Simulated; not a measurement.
Run report: HfS, single-point calculation (part 1 of 2)

- system: HfS (slab, 8 atoms in the cell)
- method: DFT r2SCAN, scalar-relativistic, plane waves, PAW, no spin polarisation

The structure derives from a Materials Project entry. It belongs to a series of runs on one base structure; here: functional: r2scan. Figures and captions count atoms from 1; the log counts them from 0 in places.

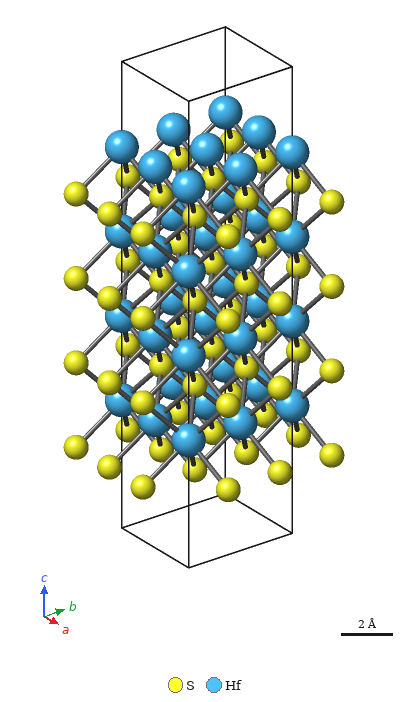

*The structure as given in the input (ball-and-stick view of the 2 × 2 repeat of the cell, with the vacuum cut short, seen slightly off an axis; bonded neighbours outside the cell are drawn too).*

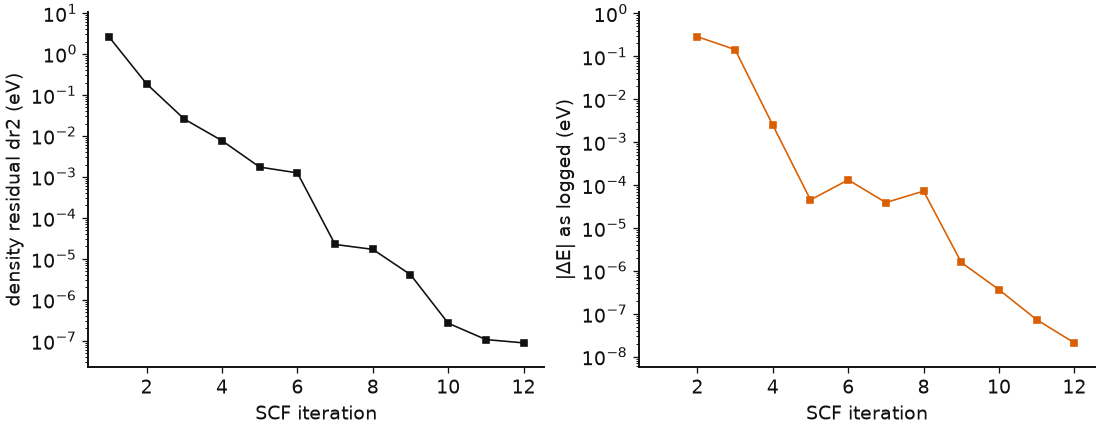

*Convergence of the self-consistent field: density residual dr2 and size of the energy change against the SCF iteration.*

The residual falls at every step.

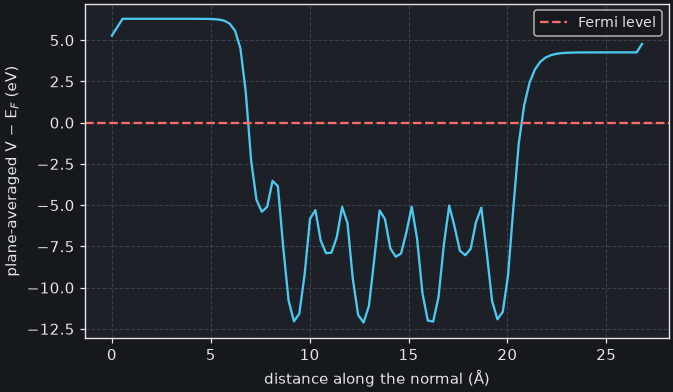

*Plane average of the electrostatic potential energy of an electron across the cell, from the Fermi level.*

The vacuum level lies 4.26 eV above the Fermi level on the upper side and 6.30 eV on the lower.

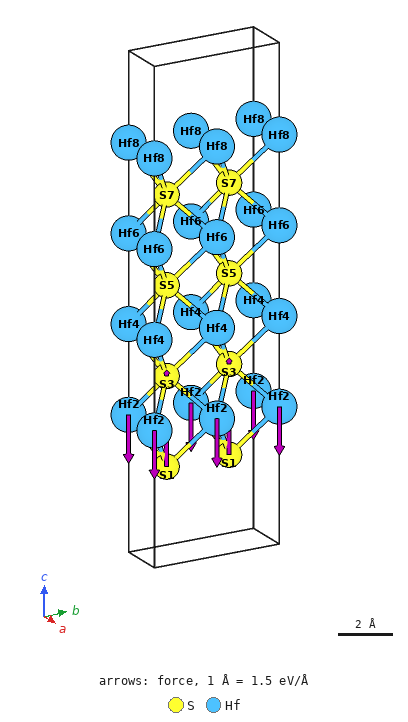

*Forces on the atoms as pink arrows (ball-and-stick view of the 1 × 2 repeat of the cell, with the vacuum cut short, seen slightly off an axis; atoms are numbered from 1 in the order of the input); the smallest are left out.*

The largest act on Hf2 (2.83 eV/Å); S1 (2.46 eV/Å). The geometry is not a stationary point of this energy.

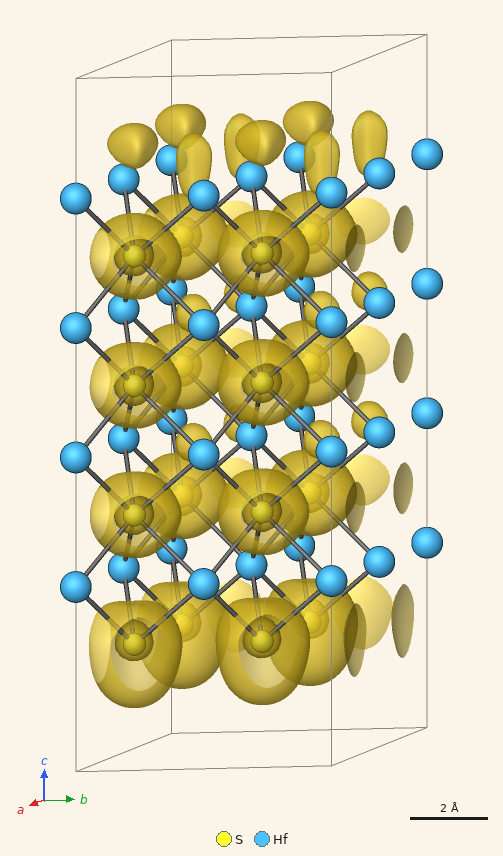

*Isosurface of the ELF at 0.65 (yellow), seen slightly off an axis. Only the valence region is drawn (cores and ρ < 0.01 e/Å³ removed). Sticks mark near contacts.*

Counts are for one cell; the picture repeats the cell along the surface. Profiles from the grid: Hf–S (2.61 Å): the ELF is about 0.30 at the midpoint (no shared pair; the contact is polar). The plotted fields are those of the smooth pseudo-waves, so they aren't physical inside the PAW spheres.

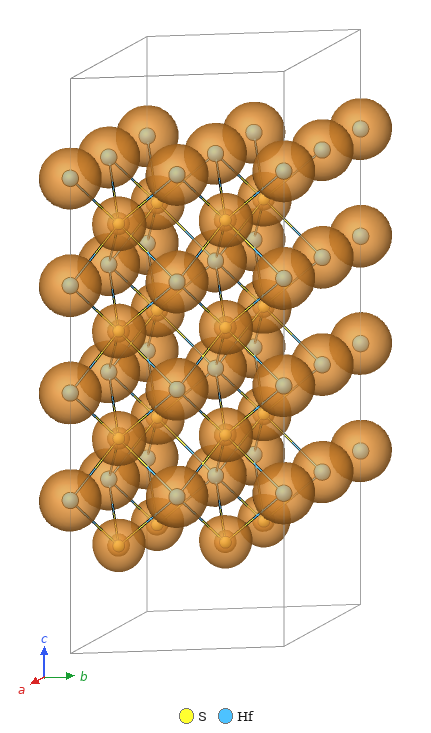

*Isosurface of the valence charge density (pseudo) at 0.8 e/Å³ (orange), seen slightly off an axis. Sticks mark near contacts.*

At this value the density breaks into separate islands; it holds about 75 % of the electrons treated as valence (semicore included). It is pinched off along the Hf–S (2.61 Å) contacts. On the grid the lowest density along these lines, outside the cores, is 0.35 e/Å³ (Hf–S, 2.61 Å).

The input that produced these results follows, with the program's output.

Input file:
```yaml
crystal:
  lattice:
    - [3.3985585983, 0.0, 0.0]
    - [-1.6992792991, 2.9432380824, 0.0]
    - [0.0, 0.0, 27.0791349422]
  atoms:
    - { symbol: S, position: [0.6666666667, 0.3333333333, 0.2769660115] }
    - { symbol: Hf, position: [0.0, 0.0, 0.3406900082] }
    - { symbol: S, position: [0.6666666667, 0.3333333333, 0.4044140049] }
    - { symbol: Hf, position: [0.0, 0.0, 0.4681380016] }
    - { symbol: S, position: [0.6666666667, 0.3333333333, 0.5318619984] }
    - { symbol: Hf, position: [0.0, 0.0, 0.5955859951] }
    - { symbol: S, position: [0.6666666667, 0.3333333333, 0.6593099918] }
    - { symbol: Hf, position: [0.0, 0.0, 0.7230339885] }
basis:
  ecutwfc: 500
kpoints:
  mp_grid: { grid: [12, 12, 1] }
hamiltonian:
  xc: r2scan
scf:
  occupations: { method: gaussian, width: 0.1 }
output:
  forces: true
  stress: true
  eigenvalues: true
  write_density: true
  write_potential: true
  elf: true
  volumetric_format: npy
efield:
  axis: 3
  dipole_correction: true
  ramp_width: 0.04
```

Run as:
```bash
dft run input.yaml --threads 1 --pin off --max-ram 2560MiB --backend cpu --events-out ev --progress --plain --runs-dir out
```

Log:
```
Engine: dft, aarch64-unknown-linux-gnu
Pseudopotentials: kind: paw
Pseudopotential: S, paw, valence charge 6, recommended cutoff 500 eV (meta_gga), S.paw
Pseudopotential: Hf, paw, valence charge 26, recommended cutoff 500 eV (meta_gga), Hf.paw
Functional definition: r2SCAN
  parameter k0 = 0.174
  parameter k1 = 0.065
  parameter a1 = 4.9479
  exchange = r2scan_x(k0 = k0, k1 = k1, a1 = a1)
  correlation = r2scan_c
Crystal: 8 atoms, lattice volume = 270.866 Å³
Basis set: ecut = 500 eV, 6867 PW (Γ), exchange–correlation on 100×100×800 points (64 copies of the dense FFT grid, shifted against one another)
Bands: 77, of which v1, the nominal top of the filled ones, is band 64 counted from 1 (63 counted from 0)
Symmetry: 6 space group operations
Space group: P3m1 (ITA 156), of the structure as read, at distance tolerance 6.5e-5 Å
k-points: 19 of 144 (time reversal used)
Non-local potential: S, projectors of the file, l = 0: 2, l = 1: 2, l = 2: 2
Non-local potential: Hf, projectors of the file, l = 0: 3, l = 1: 2, l = 2: 2, l = 3: 3
PAW form: soft (Blöchl's): semilocal exchange-correlation on the pseudo side does not see the compensation charge
PAW frozen core: S, regenerated for the run's functional (the file was generated under x = pbe(κ = 0.804, μ = 0.2195149727645171), c = pbe(β = 0.06672455060314922))
PAW frozen core: Hf, regenerated for the run's functional (the file was generated under x = pbe(κ = 0.804, μ = 0.2195149727645171), c = pbe(β = 0.06672455060314922))
PAW one-centre angular grid: S, 302 points (default); XC on 160 Gauss nodes
PAW one-centre angular grid: Hf, 974 points (default); XC on 160 Gauss nodes
Initial density: superposition of atomic densities (neutral atoms: chi_scale 0, normalization atom), corrected by the library's trained network
Initial wavefunctions: pseudopotential atomic-orbital guess
Functional: x = r2scan, c = r2scan; τ floored in thin density (d = 2e-4 eV/Å³)
```

The r2SCAN single point behind this (8 atoms in its input) took 2.2 min (wall time) on one thread of Arm Neoverse V2, with a peak memory of 1 GiB. The host was shared with other jobs. The program was a development build.
